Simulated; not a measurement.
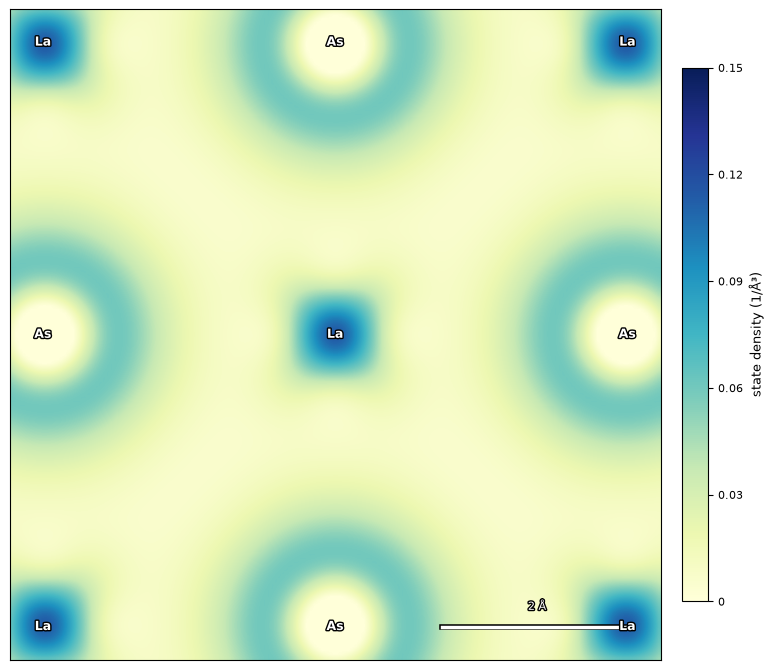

Figure 1: LaAs. Density of the Kohn–Sham states from −0.25 to +0.25 eV about the Fermi level (the states at the Fermi level), scaled to one electron a cell: a map on the (100) plane of the conventional cell.

Space group Fm-3m.

Theory: DFT PBE, scalar-relativistic, plane waves, PAW.

Core electrons are frozen (PAW), so the fields are smoothed inside the atomic spheres.

### What is the character of these states?

Projected on a minimal set of atomic orbitals (Löwdin), they are As 4p (65 %), La 5d (20 %) and La 4f (15 %) (semilocal functionals place f levels too near the Fermi level). In space (atomic cells sized by Bader volumes) the density divides as As about 70 % and La about 30 %.

Run time: 6.9 s on 1 thread of Arm Neoverse N1, on a shared host, peak memory 0.37 GiB.
